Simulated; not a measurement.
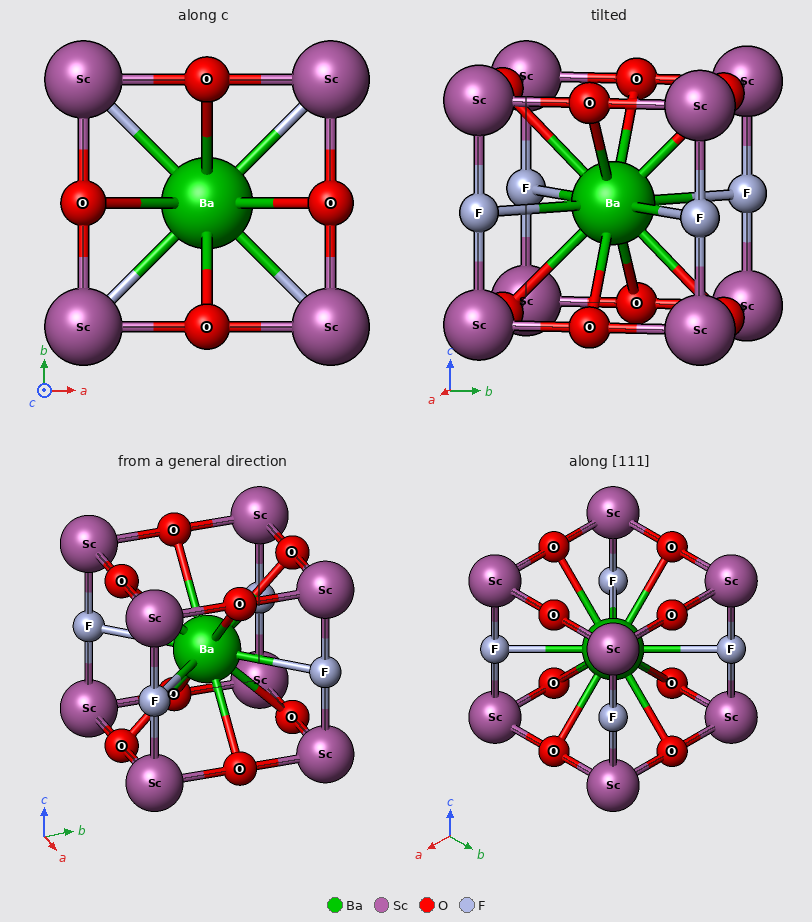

The crystal in a ball-and-stick representation, seen along the c axis, slightly off an axis, from a general direction and along [111]. The frame is the conventional unit cell; atoms at its boundary are shown with their periodic copies.

The cell is given by a = 4.164 Å, b = 4.164 Å, c = 4.161 Å, α = 90.00°, β = 90.00°, γ = 90.00°.

Bond cut-offs: Ba–F up to 3.54 Å, Ba–O up to 3.65 Å, F–Sc up to 2.62 Å, O–Sc up to 2.62 Å (cut-off distances).

### Formula?

BaScO2F. The cell holds 1 Ba, 1 Sc, 2 O, 1 F, counting shared atoms by their share.

### Which space group does it belong to?

P4/mmm (No. 123), with Ba on 1d, Sc on 1a, O on 2f and F on 1b.

### Describe the connectivity.

The bonds build a three-dimensional framework.

Starting structure: a structure listed in the Materials Project. Earlier steps of the study, as a rule a relaxation of our own, may have changed the cell and positions, so they can lie some per cent off the listed ones. The program was used for an electronic-structure calculation on it.

At this level of theory the run's own cell isn't at rest (stretched, at -7 GPa), so its distances can differ from those at equilibrium, the more so the softer the solid.

Timing: the LDA single point behind this (5 atoms in its input) took 1.8 s of wall time on 4 threads of Arm Neoverse V1, with a peak memory of 0.41 GiB. Command: `dft run input.yaml --threads 4 --pin off --max-ram 5529MiB --backend cpu --events-out ev --progress --plain --runs-dir out`. The host was shared, so the time is rough. The program was a development build.
